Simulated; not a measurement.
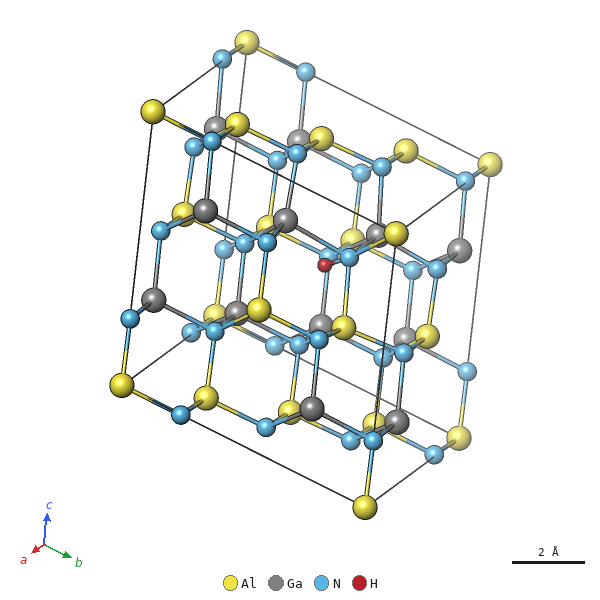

A ball-and-stick rendering, viewed slightly off an axis. One supercell is framed, with atoms on its boundary repeated. The host is AlGaN2, in a cell of 32 sites, and the cell carries a charge of +1.

How does this supercell depart from the perfect host?

Answer. An interstitial hydrogen atom. It is bonded to one N at about 1.0 Å.

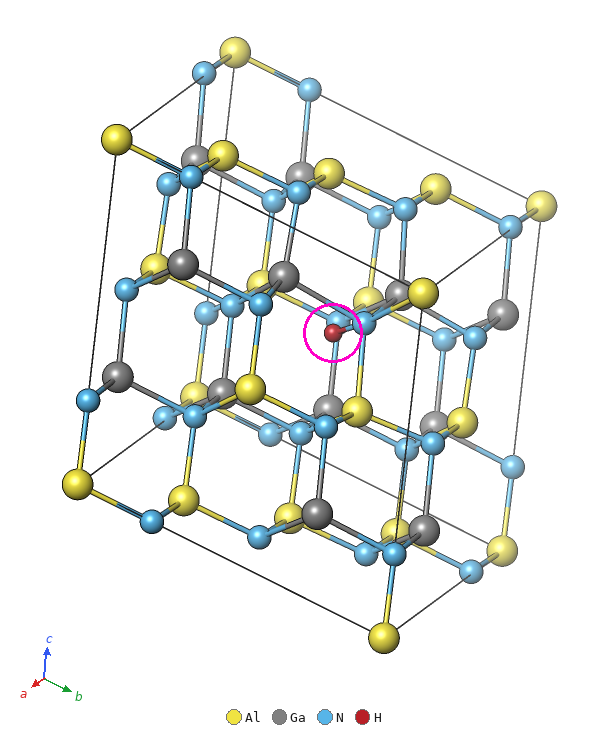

The same cell with a ring at the defect's site.

The atoms were relaxed in the host's cell with the program, DFT PBE, scalar-relativistic, plane waves, PAW.

The PBE relaxation behind this (33 atoms in its input) took 73 s of wall time on 4 threads of Intel Xeon at 2.6 GHz (Ice Lake), with a peak memory of 1.3 GiB. The machine was shared with other jobs. The program was a development build.
